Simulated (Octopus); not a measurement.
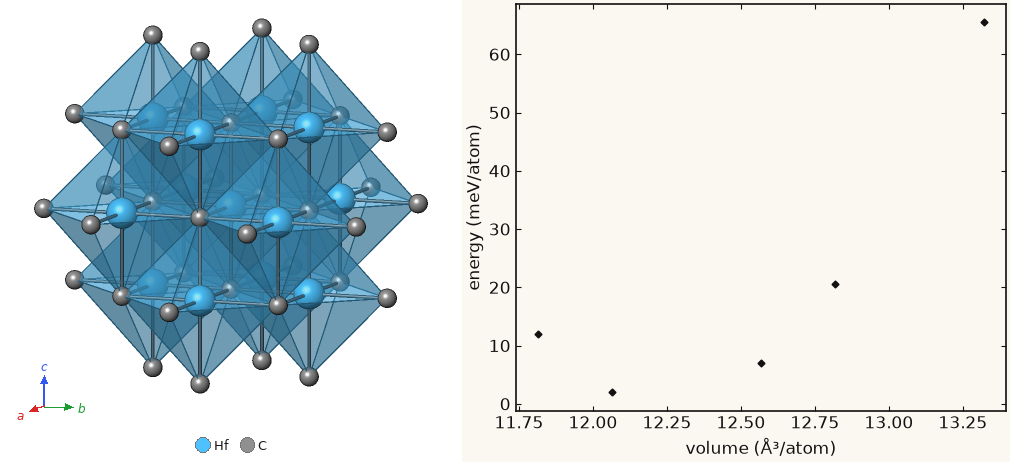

The picture above shows the energy against volume for HfC, space group Fm-3m (No. 225). The conventional cell is drawn beside the plot.

Cell as given: a = 3.288 Å, b = 3.288 Å, c = 3.288 Å, α = 60.00°, β = 60.00°, γ = 60.00°; 2 atoms.

Calculation (Octopus 16.4): DFT on a real-space grid with pseudopotentials, no spin polarisation; energies at scaled volumes of the given cell, shape and fractions fixed, counted from the fit's minimum, third-order Birch-Murnaghan fit. Level: PBEsol.

- k mesh: 10×10×10
- occupations: Fermi–Dirac
- smearing width: 0.05 eV
- potentials: pseudodojo_pbesol
- program settings: grid points 25,25,25

The points at volume 12.32 Å³/atom and 13.07 Å³/atom are left out of the plot. What values does the calculation give there?

```
volume (Å³/atom)  energy (meV/atom)
           12.32               0.31
           13.07              40.11
```

Timing: 8 timed runs behind this (PBEsol equation of state; inputs of 2 atoms) needed 4.9 to 37 min of wall time each (median 5.4 min), on one thread of Arm Neoverse V1. The hosts were shared with other jobs.
